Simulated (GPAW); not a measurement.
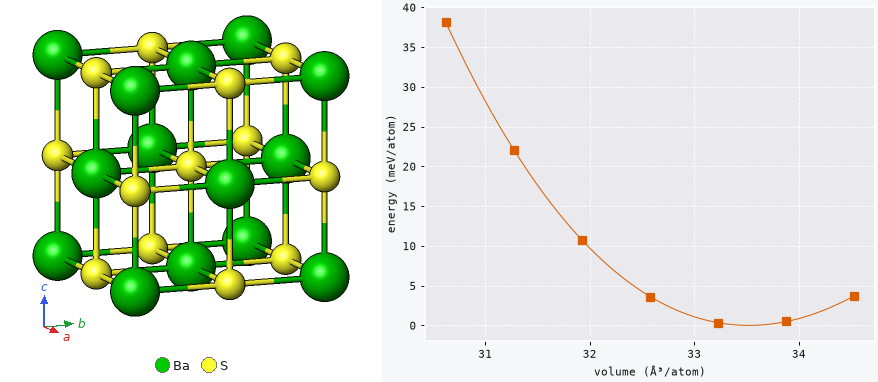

The plot gives the computed energy against volume for BaS, space group Fm-3m (No. 225). The conventional cell is drawn beside the plot.

Structure:
```cif
data_structure
_symmetry_space_group_name_H-M 'P 1'
_symmetry_Int_Tables_number 1
_cell_length_a 4.5166
_cell_length_b 4.5166
_cell_length_c 4.5166
_cell_angle_alpha 60.000
_cell_angle_beta 60.000
_cell_angle_gamma 60.000
_cell_volume 65.15
loop_
_atom_site_label
_atom_site_type_symbol
_atom_site_fract_x
_atom_site_fract_y
_atom_site_fract_z
_atom_site_occupancy
Ba1 Ba 0.00000 0.00000 0.00000 1
S1 S 0.50000 0.50000 0.50000 1
```

Method: PAW DFT in plane waves, on a grid or in atomic orbitals, no spin polarisation; energies at scaled volumes of the given cell, shape and fractions fixed, counted from the fit's minimum, third-order Birch-Murnaghan fit (GPAW 26.7.0). Level: PBE.

```json
{"setting": "k mesh", "value": "7×7×7"}
{"setting": "occupations", "value": "Fermi–Dirac"}
{"setting": "smearing width", "value": "0.05 eV"}
{"setting": "potentials", "value": "GPAW PAW data sets (gpaw data 1.2.1)"}
{"setting": "wave cutoff", "value": "600 eV"}
{"setting": "program settings", "value": "basis pw"}
```

This calculation gives: equilibrium volume 33.52 Å³/atom and bulk modulus 41.5 GPa.

Now Ba is replaced by Mg on all its sites, which gives MgS in the same structure. The second calculation uses wave cutoff 800 eV and k mesh 9×9×9. How do these quantities change?

The equilibrium volume falls from 33.52 to 17.86 Å³/atom (−47 %) and the bulk modulus rises from 41.5 to 74.2 GPa (+79 %).

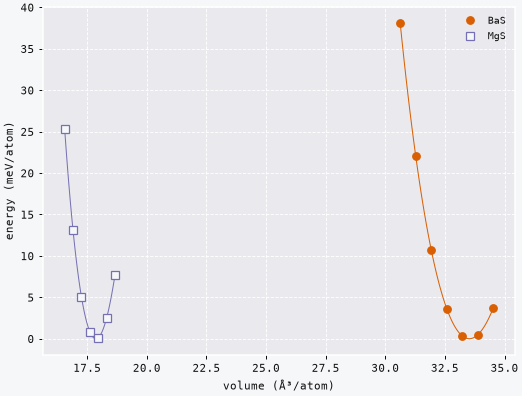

The two results together.

V0 and the bulk modulus come from third-order Birch–Murnaghan fits.

Of two timed runs behind this (PBE equation of state; inputs of 2 atoms), the shorter needed 80 s of wall time and the longer 1.8 min, on one thread of AMD EPYC 7R43 (Zen 3) or Arm Neoverse V2. The hosts were shared with other jobs, which can slow a run.
